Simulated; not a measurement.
Co$_{2}$Si (Pnma, No. 62): the geometry relaxed with the program, DFT PBE, scalar-relativistic, plane waves, PAW.

Space group Pnma (No. 62). a = 4.883 Å, b = 3.711 Å, c = 7.041 Å, α = 90.00°, β = 90.00°, γ = 90.00°
```
atom  site  symmetry       x       y       z
  Co    4c       .m.  0.9637  0.7500  0.2175
  Co    4c       .m.  0.8266  0.7500  0.5647
  Si    4c       .m.  0.2972  0.7500  0.6057
```

> What will a dark-field STEM-like image along [110] show? Simulation: incoherent imaging, intensity Z^1.8 per atom, probe width 0.63 Å, thin sample. The probe carries 25 % of its weight in a tail 2.5 times as wide. A slight drift was added.

The columns repeat on a rectangular net of 2.95 × 7.04 Å (plane group p2gg). The brightest columns hold 1 Co per repeat; in falling brightness follow 1 Si (about 30 %). Brightness is counted from the darkest point of the image. The shortest distance between visible columns is 1.02 Å in projection (between Co columns). Along the beam the structure repeats every 6.13 Å (by the cell; the image doesn't show it).

```
column  atoms along the beam per repeat  peak brightness
    Co                             1 Co            100 %
    Si                             1 Si             30 %
```

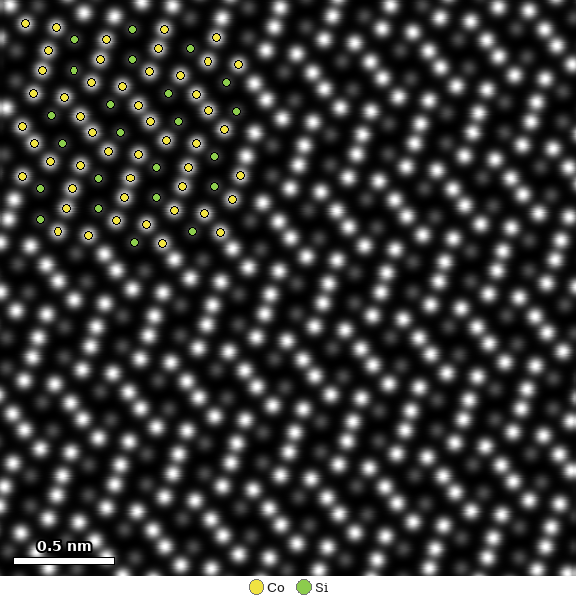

The simulated image, with the columns of the model marked in one corner.

Run time: the PBE cell relaxation behind this (12 atoms in its input) needed 4.8 min of wall time on 4 threads (processor not recorded). The command was `dft run input.yaml --threads 4 --pin off --max-ram 8192MiB --backend cpu --events-out ev --progress --plain --runs-dir out`. The program was a development build.
